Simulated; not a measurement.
Take the following structure.

Space group P3 (No. 143). a = 5.013 Å, b = 5.013 Å, c = 25.823 Å, α = 90.00°, β = 90.00°, γ = 120.00°
```csv
atom,site,symmetry,x,y,z
B,3d,1,0.1667,0.3333,0.3138
B,1c,3..,0.6667,0.3333,0.3138
N,3d,1,0.3333,0.1667,0.3138
N,1b,3..,0.3333,0.6667,0.3138
B,3d,1,0.3333,0.1667,0.4425
B,1b,3..,0.3333,0.6667,0.4425
N,3d,1,0.1667,0.3333,0.4425
N,1c,3..,0.6667,0.3333,0.4425
B,3d,1,0.1669,0.3338,0.5709
B,1c,3..,0.6667,0.3333,0.5712
N,3d,1,0.3334,0.1667,0.5711
N,1b,3..,0.3333,0.6667,0.5707
B,1a,3..,0.0000,0.0000,0.6858
H,3d,1,0.7240,0.8608,0.6862
```

Describe what this structure looks like.

Answer. The structure is one of B13H3N12. Atoms per cell: 28 (13 B, 3 H, 12 N). The N atoms are each bonded to three B in a trigonal planar arrangement at 1.45 Å. H bonds to one B at 1.20 Å.

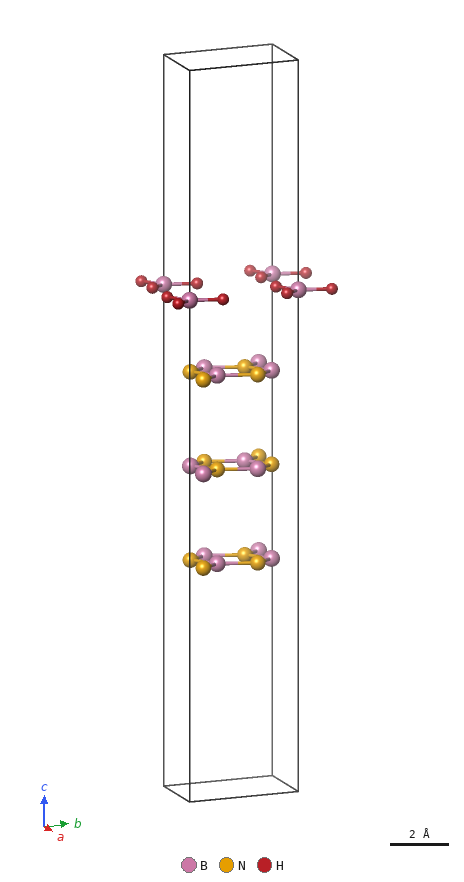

Ball-and-stick representation of a periodic structure, projected slightly off an axis. The lines enclose the simulation cell; boundary atoms appear with their images. Finite groups of bonded atoms are drawn whole. Colours: boron pink, hydrogen red, nitrogen orange.

The structure comes from a structure based on an entry of the Crystallography Open Database, from which, or from its relaxed cell, a slab was cut and an adsorbate added. The atoms were relaxed in a fixed cell with DFT PBE+D3(BJ), scalar-relativistic, plane waves, PAW, but for eight held in place.

A run of the PBE+D3(BJ) relaxation behind this (28 atoms in its input) took 3.4 min (wall time) on 4 threads of AMD EPYC 7R43 (Zen 3), with a peak memory of 1.4 GiB. The command was `dft run input.yaml --threads 4 --pin off --max-ram 10240MiB --backend cpu --events-out ev --progress --plain --runs-dir out`. The host was shared with other jobs. The program was a development build.
